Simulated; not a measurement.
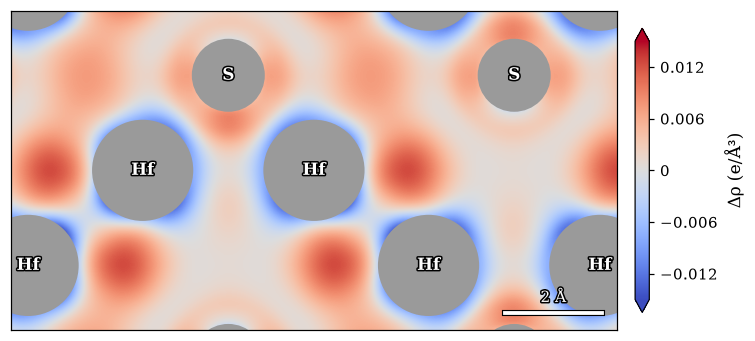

Hf₂S: difference of two self-consistent densities at the same geometry, ρ(HSE06) − ρ(PBE), on the (110) plane of the conventional cell. Grey discs cover the cores, where the PAW densities can't be compared. Cores are masked to 1.0 Å (Hf) and 0.7 Å (S).

Space group P6_3/mmc. The cell comes from a database of computed structures, not from a measurement.

Both runs: unnamed code, scalar-relativistic, plane waves and PAW, same cutoff, k-points and PAW files (made with PBE).

```
Hf S
1.0
     3.37427    0.00000    0.00000
    -1.68714    2.92221    0.00000
     0.00000    0.00000   11.71741
Hf S
4 2
Direct
  0.66667 0.33333 0.89981
  0.33333 0.66667 0.39981
  0.66667 0.33333 0.60019
  0.33333 0.66667 0.10019
  0.00000 0.00000 0.75000
  0.00000 0.00000 0.25000
```

Question: What differs between the two levels of theory?

Answer: Against PBE, and outside the masked cores, the largest gain, 0.012 e/Å³, lies 1.9 Å from a hafnium nucleus, and the largest loss lies at the edge of the masked core of Hf. Bader charges are Hf +0.69 and S −1.37 e with PBE and Hf +0.72 and S −1.44 e with HSE06. At this volume the pressure is 2 GPa with PBE and roughly 1 GPa with HSE06.

Run times: of two timed runs behind this (inputs of 6 atoms), the shorter took 48 s of wall time and the longer 9.6 min, on 2 threads of Arm Neoverse N1. Launch command: `dft run input.yaml --threads 2 --pin off --max-ram 4096MiB --backend cpu --events-out ev --progress --plain --runs-dir out`. The hosts were shared with other jobs. The program was a development build.
